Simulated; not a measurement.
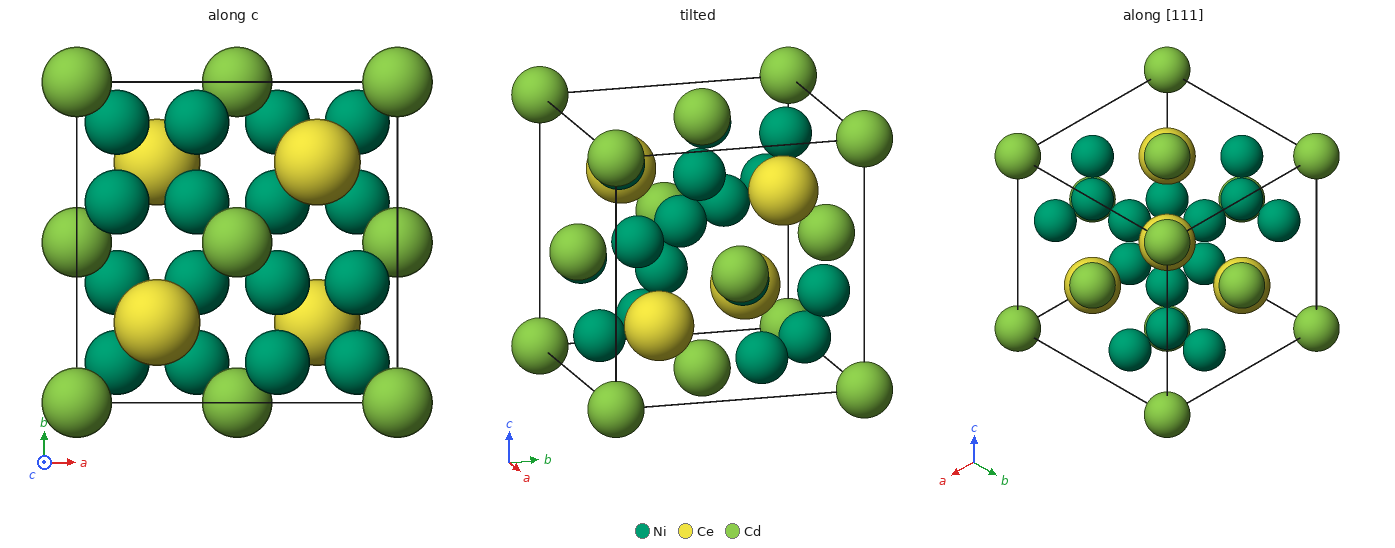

An orthographic spheres-only view of the structure, along the c axis, slightly off an axis and along [111]. The wireframe shows the conventional unit cell.

Q: Read off the composition.

A: CeCdNi4. The cell holds 4 Ce, 4 Cd, 16 Ni, counting shared atoms by their share.

Q: What are the crystal system and the lattice centring?

A: Face-centred cubic.

The structure is a structure as deposited in the Crystallography Open Database, scaled to 101.1 % of the listed volume; no relaxation was done. The program was used for an electronic-structure calculation on it.

Timing: the run behind this (6 atoms in its input) needed 80 s on one thread (processor not recorded). The program was a development build.
